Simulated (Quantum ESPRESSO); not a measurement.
**A series of single points on NiSb**

System: NiSb (P6₃/mmc, 4 atoms in the cell).
Method: Kohn-Sham DFT of a periodic cell, PBE, SSSP 1.3 efficiency PBE, spin-polarised (Quantum ESPRESSO 7.5).

The 5 runs differ only in the geometry, by an even scaling of the cell at fixed fractional positions. The structure derives from an entry of the Crystallography Open Database.

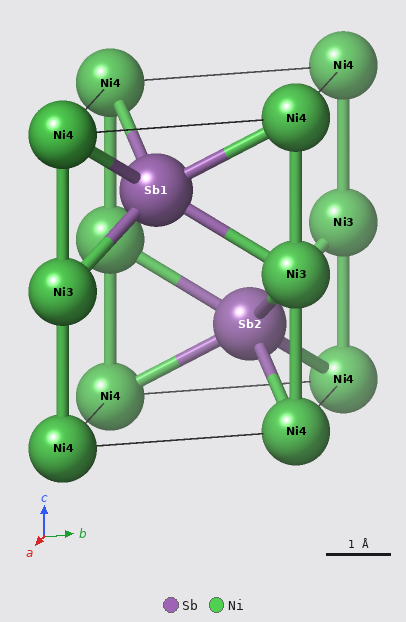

Figure 1. The structure of run 3 (ball-and-stick view of the cell of the calculation, seen slightly off an axis; atoms are numbered from 1 in the order of the input).

## Input of run 3
```
&CONTROL
  calculation = 'scf'
  prefix = 'pwscf'
  outdir = './tmp'
  pseudo_dir = './pseudo'
  tprnfor = .true.
  tstress = .true.
  disk_io = 'nowf'
/
&SYSTEM
  ibrav = 0
  nat = 4
  ntyp = 2
  ecutwfc = 55
  ecutrho = 440
  nbnd = 47
  occupations = 'smearing'
  smearing = 'fd'
  degauss = 0.00367493
  nspin = 2
  starting_magnetization(1) = 0
  starting_magnetization(2) = 0.0556
/
&ELECTRONS
  conv_thr = 8d-10
  electron_maxstep = 120
  mixing_beta = 0.3
/
ATOMIC_SPECIES
Sb   121.7600 sb_pbe_v1.4.uspp.F.UPF
Ni    58.6934 ni_pbe_v1.4.uspp.F.UPF
CELL_PARAMETERS angstrom
   3.9016367896    0.0000000000    0.0000000000
  -1.9508183948    3.3789165761    0.0000000000
   0.0000000000    0.0000000000    5.0856365485
ATOMIC_POSITIONS crystal
Sb     0.6666666667    0.3333333333    0.7500000000
Sb     0.3333333333    0.6666666667    0.2500000000
Ni     0.0000000000    0.0000000000    0.5000000000
Ni     0.0000000000    0.0000000000    0.0000000000
K_POINTS automatic
8 8 5 0 0 0
```

Command:
```bash
OMP_NUM_THREADS=2 pw.x -in pw.in > pw.out
```

Lattice vectors (Å) and fractional positions of run 3:
```
   3.901637    0.000000    0.000000
  -1.950818    3.378917    0.000000
   0.000000    0.000000    5.085637
Sb  0.666667  0.333333  0.750000
Sb  0.333333  0.666667  0.250000
Ni  0.000000  0.000000  0.500000
Ni  0.000000  0.000000  0.000000
```

Run 2 differs from it as follows:
```diff
-   3.9016367896    0.0000000000    0.0000000000
-  -1.9508183948    3.3789165761    0.0000000000
-   0.0000000000    0.0000000000    5.0856365485
+   3.8749124112    0.0000000000    0.0000000000
+  -1.9374562056    3.3557725856    0.0000000000
+   0.0000000000    0.0000000000    5.0508023282
```

## Results, with one run withheld

| run | volume per atom (Å³) | free energy per atom, from the lowest run given (meV) | pressure (GPa) |
| --- | --- | --- | --- |
| 1 | 16.077 | 61.37 | 13.56 |
| 2 | 16.419 | ? | ? |
| 3 | 16.761 | 17.98 | 6.88 |
| 4 | 17.103 | 6.18 | 4.05 |
| 5 | 17.446 | 0.00 | 1.58 |

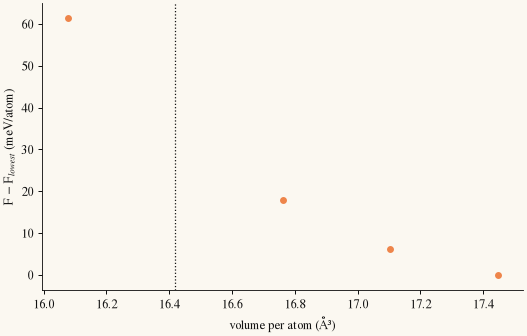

Figure 2. Free energy per atom of the runs given; the dotted line marks run 2.

What should run 2 give?

A quadratic polynomial in V^(−2/3) (the Birch–Murnaghan form), fitted to the 4 runs given, misses them by at most 0.04 meV per atom. With x = V^(−2/3) − 0.15225 Å⁻², it reads F = 14.999 + 6595.6 x + 6.7405e+05 x² (meV per atom). At run 2 it gives 36.19 meV per atom, and the run itself gives 36.11. The slope of the fit gives a pressure −dF/dV of 10.10 GPa there, and the run prints 10.01 GPa. The two needn't agree exactly: the fit is approximate, and the printed stress carries an error of its own. The fit has no minimum inside this range.

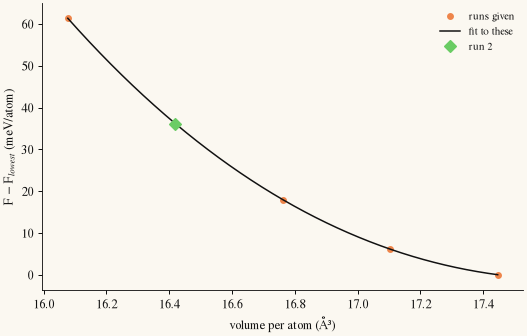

Figure 3. The fit and the withheld run.

## Some lines of the output (run 2)
```
[...]
     total energy              =   -1056.51688716 Ry
     total energy              =   -1056.52441501 Ry
     total energy              =   -1056.52555604 Ry
     total energy              =   -1056.52563966 Ry
     total energy              =   -1056.52560775 Ry
     total energy              =   -1056.52562922 Ry
     total energy              =   -1056.52562958 Ry
     total energy              =   -1056.52562975 Ry
     total energy              =   -1056.52562988 Ry
     the Fermi energy is    16.1834 ev
!    total energy              =   -1056.52562988 Ry
     The total energy is F=E-TS. E is the sum of the following terms:
     Computing stress (Cartesian axis) and pressure
          total   stress  (Ry/bohr**3)                   (kbar)     P=      100.12
```

Time and hardware: 5 timed runs behind this (PBE single point; inputs of 4 atoms) took 7.8 to 8.8 min of wall time each (median 8 min), on 2 threads of Arm Neoverse V1. The hosts were shared with other jobs.
